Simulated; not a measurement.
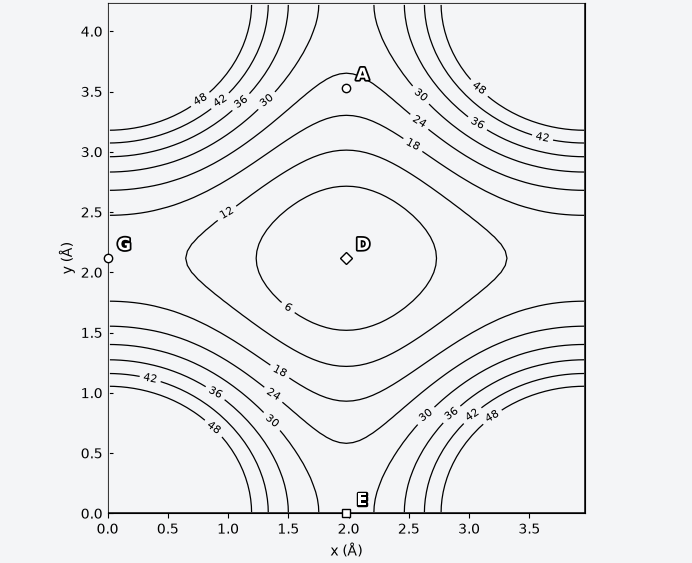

A bilayer of two GeSe sheets (8 atoms in the cell). The upper layer of a bilayer is slid over the lower one; relaxed at each slide: nothing; the origin of the map has Se6 above Se3; the distance between the facing planes is held at 3.51 Å. Places are given modulo a cell vector. The map is drawn in real space over the plane of the slide. The scan uses a 6 × 6 grid; 16 points were computed and 20 follow by symmetry. Energies are in mJ/m², from the lowest grid point. At a held distance the lowest stacking need not be the one that binds best once the distance relaxes. All numbers below come from DFT PBE+D3(BJ), scalar-relativistic, plane waves, PAW. Settings: cutoff 420 eV, k-mesh 7×6×1, gaussian smearing 0.05 eV, no spin polarisation.

Drawn: contour lines labelled in mJ/m² (none above 48), the outline of one cell of the plane, lettered points. Between grid points the surface is interpolated.

**Is A the lowest point of the computed grid?**

No. A lies 22 mJ/m² above the lowest grid point, which is at (3/6, 3/6) of the cell vectors.

**What kind of point is each of D, E, G: minimum, saddle, maximum or slope?**

D: minimum; E: saddle point; G: saddle point. (In these two coordinates alone; a stationary point may lie a little off the grid point.)

**Rank the lettered points by energy, lowest first.**

D (0 mJ/m²), G (14 mJ/m²), A (22 mJ/m²), E (28 mJ/m²).

PAW datasets: the set soft_1.

A run of the calculation behind this (8 atoms in its input) took 7.5 min of wall time on 2 threads of Intel Xeon Platinum 8259CL (Skylake/Cascade Lake). The command was `dft run input.yaml --threads 2 --pin off --max-ram 6144MiB --backend cpu --events-out ev --progress --plain --runs-dir out`. The host was shared, and the program was a development build.
